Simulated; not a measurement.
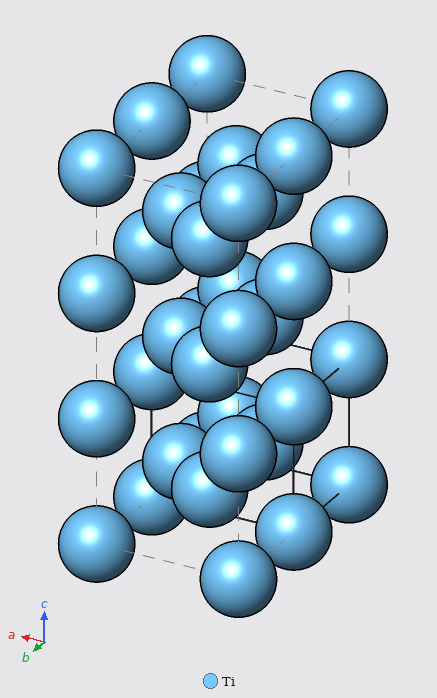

The image is a spheres-only drawing of a crystal, viewed from a general direction. Shown are 1×2×3 repeats of the conventional unit cell, one of them outlined in solid lines.

Ti, space group P6/mmm (No. 191), a = 4.34 Å, b = 4.34 Å, c = 2.75 Å, α = 90.00°, β = 90.00°, γ = 120.00°.

Theory: DFT r2SCAN, scalar-relativistic, plane waves, PAW. Numerical settings: a cutoff energy of 500 eV, the zone sampled with 12×12×16 points, Gaussian smearing of 0.15 eV, no spin polarisation.

Is it conducting or gapped at this level?

No gap: in this calculation bands cross the Fermi level.

Would the cell expand or shrink if it could?

The computed pressure is 18.6 GPa (compressed: it would expand). The stress isn't hydrostatic: its largest component is 20.1 GPa in size.

The starting point was a structure listed in the Materials Project. The cell was then strained or its atoms displaced on purpose. It was run through an electronic-structure code as a DFT input.

At this level of theory the run's own cell isn't at rest (compressed, at 19 GPa), so its distances can differ from those at equilibrium, the more so the softer the solid.

Cost: the r2SCAN single point behind this (3 atoms in its input) took 3.6 s of wall time on 2 threads of virtual AMD Turin (Zen 5), with a peak memory of 0.6 GiB. The command was `dft run input.yaml --threads 2 --pin off --max-ram 5120MiB --backend cpu --events-out ev --progress --plain --runs-dir out`. The host was shared, and the program was a development build.
